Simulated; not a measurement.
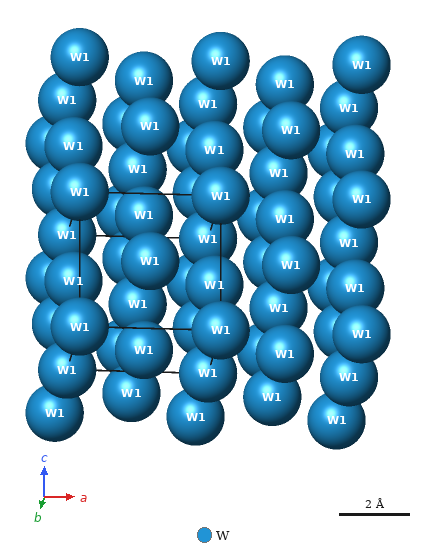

This is a symmetric starting cell of W. A spheres-only model of the conventional cell (4 times the calculation's cell), repeated 2 × 2 × 2 with one cell outlined, seen from a free direction. Lengths and directions refer to the drawn axes.

These are results of DFT PBE, scalar-relativistic, plane waves, PAW, not measurements. (plane-wave cutoff 420 eV; k-point mesh 16 × 16 × 16; occupations gaussian; smearing width 0.1 eV; no spin polarisation)

The variant: The cell is strained by +3.1 % along a and +0.1 % across it (volume +3.4 %), the atoms keeping their fractional coordinates. No relaxation follows. The starting cell wasn't computed here and needn't be at equilibrium, so the pressure needn't be due to the change alone.

Input file:
```yaml
crystal:
  lattice:
    - [0.0, 2.0324157, 2.0324157]
    - [2.0933157, 0.0, 2.0324157]
    - [2.0933157, 2.0324157, 0.0]
  atoms:
    - { symbol: W, position: [0.0, 0.0, 0.0] }
basis:
  ecutwfc: 420
kpoints:
  mp_grid: { grid: [16, 16, 16] }
hamiltonian:
  xc: pbe
scf:
  occupations: { method: gaussian, width: 0.1 }
output:
  forces: true
  stress: true
  eigenvalues: true
  populations: true
```

Launched with:
```bash
dft run input.yaml --threads 1 --pin off --max-ram 1331MiB --backend cpu --events-out ev --progress --plain --runs-dir out
```

Q: Predict the response.

A: The pressure is −13.0 GPa (not all of it need come from the change, since the unchanged cell can be under pressure at this level too). The principal stresses (compression positive) are −7.9 GPa along a and −15.5 GPa across it. All forces vanish by symmetry. Some distances before and after: W–W 2.871 → 2.874 to 2.918 Å. The space group (tolerance 0.01 Å) goes from Fm-3m (No. 225) to I4/mmm (No. 139).

The changed structure in the same view:

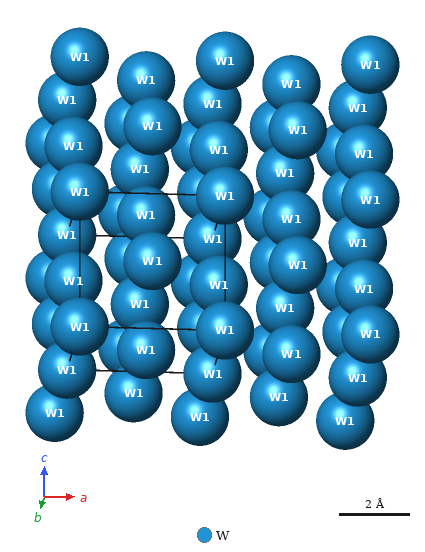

Run time: the PBE single point behind this took 4.9 s on one thread (processor not recorded). The program was a development build.
